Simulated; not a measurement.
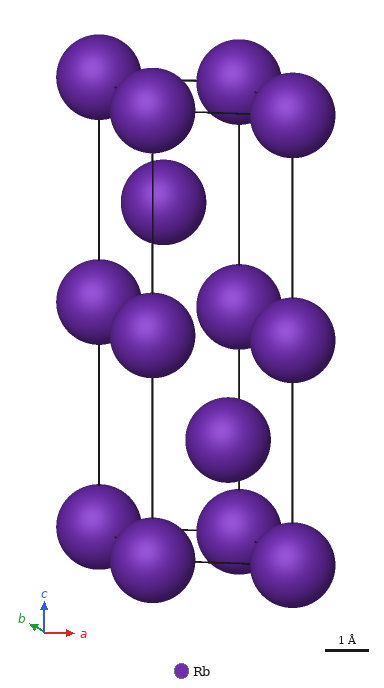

Drawn in the spheres-only manner and seen slightly off an axis. Thin lines show the conventional unit cell, with boundary atoms drawn in all their periodic places.

The lattice constants are a = 3.337 Å, b = 3.337 Å, c = 10.980 Å, α = 90.00°, β = 90.00°, γ = 120.00°.

Q: How many atoms belong to the cell?

A: 4 (rubidium), counting shared atoms by their share.

Q: What is the Hermann-Mauguin symbol of the space group?

A: P6_3/mmc (No. 194), with Rb on 2a and Rb on 2d.

Q: Which known structure type is this?

A: Double hexagonal close-packed (α-La type).

The cell started as a structure listed in the Materials Project. It was relaxed with DFT PBEsol, scalar-relativistic, plane waves, PAW under a constraint or pressure on the cell, so some stress remains.

At this level of theory the cell isn't at rest (compressed, at 20 GPa), so its distances can differ from those at equilibrium, the more so the softer the solid.

Run time: the run behind this (4 atoms in its input) took 21 s on one thread of Intel Xeon 6975P-C (Granite Rapids), with a peak memory of 0.47 GiB. The host was shared with other jobs. The program was a development build.
